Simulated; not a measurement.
# Run report: C49H4O, geometry relaxation (part 3 of 3)

Continued. System: C49H4O (slab, 54 atoms in the cell). Method: DFT PBE+D3(BJ), scalar-relativistic, plane waves, PAW, no spin polarisation; cutoff 420 eV, 3×2×1 k-mesh, Gaussian smearing of 0.05 eV. The structure derives from an entry of the Crystallography Open Database. The input holds or restrains some coordinates. It belongs to a series of runs on one base structure; here: 1 MeOH a cell, inverted, over a top C site.

### Output, continued
```
  k-point 3: bands = ["-20.7899", "-20.7885", "-20.0573", "-19.4398", "-19.4384", "-19.2903", "-19.2890", "-17.9702", "-17.9687", "-17.2771", "-17.2759", "-16.3824", "-16.3817", "-15.8501", "-15.8489", "-15.3710", "-15.3706", "-15.3312", "-15.3301", "-14.8090", "-14.8088", "-14.2600", "-14.2597", "-13.5230", "-13.5228", "-12.7848", "-12.7839", "-11.8453", "-11.8444", "-11.7078", "-11.7074", "-11.4376", "-11.1339", "-11.1330", "-10.9852", "-10.9785", "-9.9303", "-9.9293", "-9.6098", "-9.6093", "-9.0606", "-9.0603", "-8.9881", "-8.9874", "-8.9276", "-8.9272", "-8.5399", "-8.5390", "-8.2427", "-8.2422", "-8.1371", "-8.1363", "-7.7187", "-7.7159", "-7.3098", "-7.3091", "-7.1213", "-6.9879", "-6.9867", "-6.9090", "-6.9037", "-6.4929", "-6.4921", "-6.1210", "-6.1202", "-6.0012", "-6.0007", "-5.9663", "-5.9658", "-5.5305", "-5.5276", "-5.3227", "-5.3170", "-5.3146", "-5.3130", "-5.2159", "-5.1135", "-5.0936", "-5.0396", "-5.0282", "-4.9790", "-4.8552", "-4.8344", "-4.2949", "-4.2939", "-4.1582", "-4.1555", "-3.9691", "-3.9686", "-3.7888", "-3.7844", "-2.8544", "-2.8538", "-2.6707", "-1.2998", "-1.2867", "-0.9520", "-0.8427", "-0.8399", "-0.7811", "-0.7510", "-0.6642", "-0.6557", "0.7100", "0.7109", "1.1001", "1.1006", "1.4901", "1.4982", "2.0027", "2.0074", "5.3422", "5.6845", "5.7512", "5.7514", "5.8123", "5.8143", "6.0560", "6.1309", "6.4190", "6.5541", "6.5676", "6.5715", "6.5739", "6.5811", "6.7078", "6.9931", "7.1050", "7.1736", "7.2615", "7.4588", "7.4934", "7.4963", "7.5278", "7.5442", "7.6260", "7.7375", "7.8628", "7.9101", "7.9429", "8.1273", "8.1420", "8.1904", "8.2334", "8.3682", "8.4491", "8.5171", "8.5990", "8.6822", "8.7270", "8.7789", "8.8897", "8.9465", "8.9932", "9.1021", "9.1828", "9.1907"]
--- Relaxed structure (17 steps of the walk, 14 accepted, 0 SCFs on fresh bases) ---
  F+E_penalty+E_count = -12901.41188763 eV   max|allowed force component| = 1.911e-2 eV/Å
  atoms:
    - { symbol: C, position: [0.24999999999999997, 0.49999999999999994, 0.29653846959999997] }
    - { symbol: C, position: [0.24999999999999997, 0.0, 0.29653846959999997] }
    - { symbol: C, position: [0.75, 0.49999999999999994, 0.29653846959999997] }
    - { symbol: C, position: [0.75, 0.0, 0.29653846959999997] }
    - { symbol: C, position: [0.49999999999999994, 0.6249999999999999, 0.29653846959999997] }
    - { symbol: C, position: [0.49999999999999994, 0.12499999999999999, 0.29653846959999997] }
    - { symbol: C, position: [0.0, 0.6249999999999999, 0.29653846959999997] }
    - { symbol: C, position: [0.0, 0.12499999999999999, 0.29653846959999997] }
    - { symbol: C, position: [0.49999999999999994, 0.7499999999999999, 0.34315246359999996] }
    - { symbol: C, position: [0.49999999999999994, 0.24999999999999997, 0.34315246359999996] }
    - { symbol: C, position: [0.0, 0.7499999999999999, 0.34315246359999996] }
    - { symbol: C, position: [0.0, 0.24999999999999997, 0.34315246359999996] }
    - { symbol: C, position: [0.75, 0.8749999999999999, 0.34315246359999996] }
    - { symbol: C, position: [0.75, 0.37499999999999994, 0.34315246359999996] }
    - { symbol: C, position: [0.24999999999999997, 0.8749999999999999, 0.34315246359999996] }
    - { symbol: C, position: [0.24999999999999997, 0.37499999999999994, 0.34315246359999996] }
    - { symbol: C, position: [0.75, 0.0, 0.38976645739999993] }
    - { symbol: C, position: [0.75, 0.49999999999999994, 0.38976645739999993] }
    - { symbol: C, position: [0.24999999999999997, 0.0, 0.38976645739999993] }
    - { symbol: C, position: [0.24999999999999997, 0.49999999999999994, 0.38976645739999993] }
    - { symbol: C, position: [0.0, 0.12499999999999999, 0.38976645739999993] }
    - { symbol: C, position: [0.0, 0.6249999999999999, 0.38976645739999993] }
    - { symbol: C, position: [0.49999999999999994, 0.12499999999999999, 0.38976645739999993] }
    - { symbol: C, position: [0.49999999999999994, 0.6249999999999999, 0.38976645739999993] }
    - { symbol: C, position: [-2.302689704326675e-5, 0.25055097129614906, 0.43614481137696576] }
    - { symbol: C, position: [-2.4540497476674644e-5, 0.7505929255068098, 0.43615126416277444] }
    - { symbol: C, position: [0.4999825432908001, 0.25058177753354977, 0.4361256671709923] }
    - { symbol: C, position: [0.49999618629511405, 0.7505943430429523, 0.43614151531732603] }
    - { symbol: C, position: [0.24998465028786104, 0.37445881368717093, 0.43611858795830927] }
    - { symbol: C, position: [0.24998093807089153, 0.8744574197113253, 0.4361481730089997] }
    - { symbol: C, position: [0.7499874497708909, 0.3744683154199825, 0.43614680204151335] }
    - { symbol: C, position: [0.7499839829729801, 0.8744766695596922, 0.4361539094486529] }
    - { symbol: C, position: [0.25000602725480303, 0.5046562417515454, 0.4841725774822233] }
    - { symbol: C, position: [0.2499493490856543, 0.004631134502702451, 0.48422362105665656] }
    - { symbol: C, position: [0.7499641281930506, 0.5046444943212685, 0.4842077286706511] }
    - { symbol: C, position: [0.7499583771754169, 0.004641647261474965, 0.48422362918237116] }
    - { symbol: C, position: [0.4999952318881564, 0.6204488544805696, 0.4842012363309369] }
    - { symbol: C, position: [0.49993945330388556, 0.12041892453594512, 0.4842033094313145] }
    - { symbol: C, position: [-2.649008461042465e-5, 0.6204347961549345, 0.48421125821499744] }
    - { symbol: C, position: [-4.094635575749445e-5, 0.12042506508507553, 0.48421190390477714] }
    - { symbol: C, position: [0.4999754676271286, 0.7646331579526735, 0.5237084445321712] }
    - { symbol: C, position: [0.49994900442110607, 0.26473670301301816, 0.5236358572833028] }
    - { symbol: C, position: [-2.763747512734105e-5, 0.7647072166526855, 0.5237142208260294] }
    - { symbol: C, position: [-0.00011631786990474344, 0.2647629182616278, 0.5237052516525095] }
    - { symbol: C, position: [0.7499389536020652, 0.860408728783603, 0.5237543822612135] }
    - { symbol: C, position: [0.7500171948265671, 0.36047727051313333, 0.5237533784638336] }
    - { symbol: C, position: [0.24997545004696636, 0.8604051593034528, 0.5237426655329457] }
    - { symbol: C, position: [0.24993509461271796, 0.3604829745572507, 0.5236310573549922] }
    - { symbol: C, position: [0.40364125535320733, 0.27653949316194604, 0.646551010831381] }
    - { symbol: O, position: [0.3447132895134399, 0.23399203104533003, 0.6968935096948364] }
    - { symbol: H, position: [0.5732221238937051, 0.3738955902167954, 0.642652993169801] }
    - { symbol: H, position: [0.2267541563341682, 0.3444013693622228, 0.6308712382228715] }
    - { symbol: H, position: [0.4458205855158834, 0.14925725343043517, 0.6243224011182801] }
    - { symbol: H, position: [0.5065366366987786, 0.18991350953149952, 0.7126331913828885] }
```

### Trajectory as extended XYZ (Å, eV, eV/Å), 2 of the 17 frames kept, from step=1 to step=17
```
54
Lattice="5.0302 0.0000 0.0000 0.0000 7.1138 0.0000 0.0000 0.0000 26.9779" Properties=species:S:1:pos:R:3:forces:R:3 step=1 energy=-12901.30204
C     1.2575    3.5569    8.0000   -0.0009   4.5823   1.0217
C     1.2575    0.0000    8.0000   -0.0010   4.5794   1.0263
C     3.7727    3.5569    8.0000    0.0000   4.5818   1.0248
C     3.7727    0.0000    8.0000   -0.0007   4.5766   1.0154
C     2.5151    4.4461    8.0000   -0.0009  -4.5814   1.0207
C     2.5151    0.8892    8.0000    0.0035  -4.5790   1.0214
C     0.0000    4.4461    8.0000   -0.0014  -4.5797   1.0148
C     0.0000    0.8892    8.0000    0.0014  -4.5781   1.0228
C     2.5151    5.3353    9.2576    0.0030   1.0164  -1.1277
C     2.5151    1.7784    9.2576   -0.0026   1.0190  -1.1256
C     0.0000    5.3353    9.2576   -0.0048   1.0171  -1.1204
C     0.0000    1.7784    9.2576    0.0040   1.0174  -1.1256
C     3.7727    6.2246    9.2576    0.0024  -1.0208  -1.1159
C     3.7727    2.6677    9.2576   -0.0020  -1.0141  -1.1253
C     1.2575    6.2246    9.2576   -0.0012  -1.0180  -1.1296
C     1.2575    2.6677    9.2576    0.0011  -1.0180  -1.1236
C     3.7727    0.0000   10.5151    0.0001   0.4760   0.0953
C     3.7727    3.5569   10.5151    0.0004   0.4769   0.1006
C     1.2575    0.0000   10.5151   -0.0002   0.4782   0.1059
C     1.2575    3.5569   10.5151    0.0000   0.4771   0.1050
C     0.0000    0.8892   10.5151   -0.0003  -0.4771   0.0991
C     0.0000    4.4461   10.5151   -0.0001  -0.4764   0.0969
C     2.5151    0.8892   10.5151    0.0000  -0.4757   0.1021
C     2.5151    4.4461   10.5151    0.0000  -0.4781   0.1032
C     0.0000    1.7824   11.7661    0.0003  -0.0040  -0.0003
C     0.0000    5.3393   11.7661    0.0013  -0.0008   0.0036
C     2.5151    1.7824   11.7661   -0.0004  -0.0061  -0.0109
C     2.5151    5.3393   11.7661   -0.0014   0.0013   0.0000
C     1.2575    2.6637   11.7661    0.0002  -0.0017  -0.0094
C     1.2575    6.2206   11.7661    0.0001   0.0007  -0.0014
C     3.7727    2.6637   11.7661    0.0004   0.0003   0.0060
C     3.7727    6.2206   11.7661   -0.0002   0.0014   0.0065
C     1.2575    3.5897   13.0628    0.0050  -0.0166  -0.0081
C     1.2575    0.0329   13.0628   -0.0009  -0.0009   0.0013
C     3.7727    3.5897   13.0628   -0.0038   0.0106  -0.0084
C     3.7727    0.0329   13.0628    0.0008   0.0061   0.0041
C     2.5151    4.4133   13.0628    0.0038   0.0016   0.0064
C     2.5151    0.8564   13.0628   -0.0076   0.0247  -0.0057
C     0.0000    4.4133   13.0628   -0.0025  -0.0024   0.0040
C     0.0000    0.8564   13.0628    0.0055   0.0025  -0.0071
C     2.5151    5.4397   14.1279    0.0067  -0.0123   0.0069
C     2.5151    1.8828   14.1279    0.0266  -0.0396  -0.0824
C     0.0000    5.4397   14.1279    0.0007  -0.0119   0.0110
C     0.0000    1.8828   14.1279   -0.0528  -0.0062  -0.0398
C     3.7727    6.1202   14.1279   -0.0037   0.0084   0.0100
C     3.7727    2.5633   14.1279    0.0264  -0.0215   0.0230
C     1.2575    6.1202   14.1279   -0.0022   0.0192   0.0121
C     1.2575    2.5633   14.1279   -0.0041   0.0028  -0.1166
C     1.8348    2.0140   17.3299    0.3700  -0.2108  -0.6417
O     1.4076    2.4205   18.5979    0.1914  -0.2693   1.4991
H     2.9149    2.2412   17.1979   -0.2231  -0.1400  -0.2447
H     1.2575    2.5633   16.5579    0.1894  -0.1715   0.4458
H     1.6615    0.9239   17.1979    0.1057   0.1858  -0.3181
H     1.9507    1.9036   19.2481   -0.6314   0.6485  -0.5282
54
Lattice="5.0302 0.0000 0.0000 0.0000 7.1138 0.0000 0.0000 0.0000 26.9779" Properties=species:S:1:pos:R:3:forces:R:3 step=17 energy=-12901.41189
C     1.2575    3.5569    8.0000   -0.0017   4.5811   1.0213
C     1.2575    0.0000    8.0000    0.0023   4.5810   1.0237
C     3.7727    3.5569    8.0000    0.0000   4.5800   1.0220
C     3.7727    0.0000    8.0000    0.0036   4.5791   1.0168
C     2.5151    4.4461    8.0000    0.0002  -4.5812   1.0243
C     2.5151    0.8892    8.0000   -0.0014  -4.5797   1.0203
C     0.0000    4.4461    8.0000   -0.0004  -4.5792   1.0154
C     0.0000    0.8892    8.0000   -0.0025  -4.5813   1.0223
C     2.5151    5.3353    9.2576    0.0015   1.0148  -1.1275
C     2.5151    1.7784    9.2576   -0.0018   1.0177  -1.1233
C     0.0000    5.3353    9.2576   -0.0024   1.0194  -1.1168
C     0.0000    1.7784    9.2576    0.0017   1.0167  -1.1223
C     3.7727    6.2246    9.2576    0.0034  -1.0189  -1.1164
C     3.7727    2.6677    9.2576   -0.0031  -1.0160  -1.1232
C     1.2575    6.2246    9.2576   -0.0020  -1.0172  -1.1262
C     1.2575    2.6677    9.2576    0.0022  -1.0168  -1.1264
C     3.7727    0.0000   10.5151    0.0003   0.4778   0.1018
C     3.7727    3.5569   10.5151    0.0006   0.4779   0.1027
C     1.2575    0.0000   10.5151   -0.0013   0.4796   0.1093
C     1.2575    3.5569   10.5151   -0.0015   0.4792   0.0965
C     0.0000    0.8892   10.5151   -0.0028  -0.4755   0.0995
C     0.0000    4.4461   10.5151   -0.0021  -0.4720   0.1025
C     2.5151    0.8892   10.5151    0.0008  -0.4784   0.1012
C     2.5151    4.4461   10.5151    0.0007  -0.4738   0.1068
C    -0.0001    1.7824   11.7663   -0.0001   0.0006   0.0005
C    -0.0001    5.3396   11.7665   -0.0001  -0.0001   0.0005
C     2.5150    1.7826   11.7658    0.0000   0.0013  -0.0001
C     2.5151    5.3396   11.7662    0.0002   0.0001   0.0002
C     1.2575    2.6638   11.7656    0.0000  -0.0005  -0.0004
C     1.2575    6.2207   11.7664    0.0000   0.0001   0.0000
C     3.7726    2.6639   11.7663    0.0001  -0.0002   0.0004
C     3.7726    6.2208   11.7665   -0.0001   0.0001  -0.0001
C     1.2576    3.5900   13.0620   -0.0001  -0.0003   0.0010
C     1.2573    0.0329   13.0634   -0.0001  -0.0002  -0.0001
C     3.7725    3.5899   13.0629    0.0000   0.0004  -0.0015
C     3.7724    0.0330   13.0634    0.0002  -0.0003   0.0001
C     2.5151    4.4137   13.0628    0.0000  -0.0002   0.0000
C     2.5148    0.8566   13.0628   -0.0002  -0.0004  -0.0005
C    -0.0001    4.4136   13.0630    0.0001  -0.0002  -0.0002
C    -0.0002    0.8567   13.0630    0.0004   0.0002  -0.0004
C     2.5150    5.4394   14.1286    0.0002   0.0003   0.0001
C     2.5148    1.8833   14.1266   -0.0002  -0.0003  -0.0001
C    -0.0001    5.4400   14.1287    0.0002   0.0003   0.0002
C    -0.0006    1.8835   14.1285   -0.0005  -0.0007   0.0000
C     3.7723    6.1208   14.1298   -0.0003  -0.0004   0.0002
C     3.7727    2.5644   14.1298    0.0005  -0.0006   0.0012
C     1.2574    6.1207   14.1295   -0.0001  -0.0001   0.0008
C     1.2572    2.5644   14.1265   -0.0004   0.0017  -0.0014
C     2.0304    1.9672   17.4426    0.0069   0.0058   0.0018
O     1.7340    1.6646   18.8008    0.0191  -0.0073   0.0004
H     2.8834    2.6598   17.3375   -0.0122  -0.0112   0.0033
H     1.1406    2.4500   17.0196    0.0092  -0.0107   0.0056
H     2.2426    1.0618   16.8429   -0.0023   0.0015  -0.0004
H     2.5480    1.3510   19.2254   -0.0145   0.0070  -0.0155
```

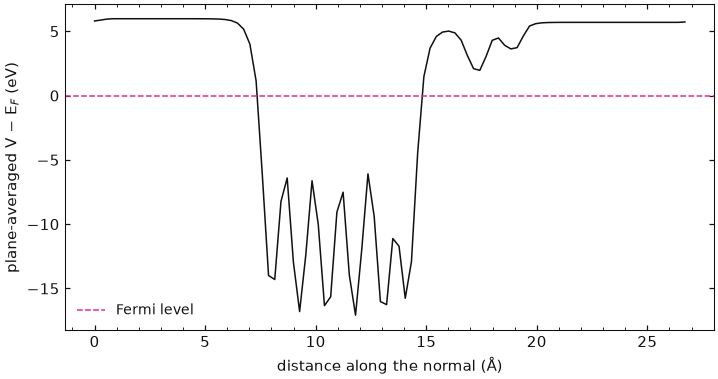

Plane average of the electrostatic potential energy of an electron across the cell, from the Fermi level. The vacuum level lies 5.69 eV above the Fermi level on the upper side and 5.98 eV on the lower.

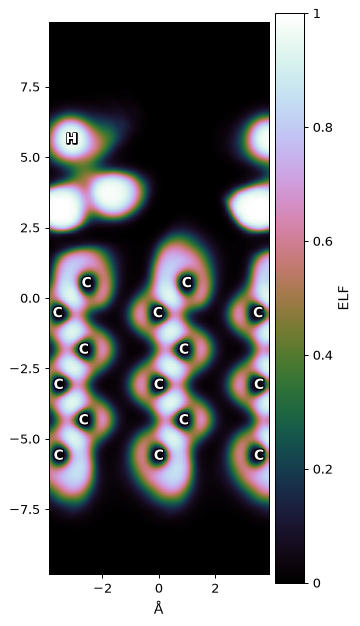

Electron localisation function on the (100) plane of the calculation cell, a cut from vacuum to vacuum. Atoms in the plane: C and H. C–C (1.48 Å): the ELF peaks at about 0.95 between the atoms, as expected for localised, shared-pair bonding. C–C (1.59 Å): the ELF peaks at about 0.95 between the atoms, which marks a shared electron pair. In a PAW calculation such maps are meaningful between the atoms, not at the nuclei.

### Results in brief

```json
{"quantity": "outcome", "value": "converged under the restraints of the input"}
{"quantity": "electrons treated", "value": "206"}
{"quantity": "free energy", "value": "−12901.4119 eV"}
{"quantity": "work function, top face", "value": "5.69 eV"}
{"quantity": "work function, bottom face", "value": "5.98 eV"}
{"quantity": "Fermi energy", "value": "−0.003 eV"}
{"quantity": "gap on the k-point mesh", "value": "none (metallic)"}
{"quantity": "final volume", "value": "965.37 Å³"}
{"quantity": "work function (upper face)", "value": "5.69 eV"}
{"quantity": "largest force (length of the vector) at the end, held atoms and coordinates included", "value": "4.694 eV/Å"}
{"quantity": "hardware", "value": "4 threads of Arm Neoverse V2, 24 GiB of memory available, shared host"}
{"quantity": "wall time", "value": "7.9 min (CPU time 24 min)"}
{"quantity": "peak memory", "value": "2.4 GiB"}
```

### Remarks

The program warns: the exchange-correlation potential is rough where the density is thin.
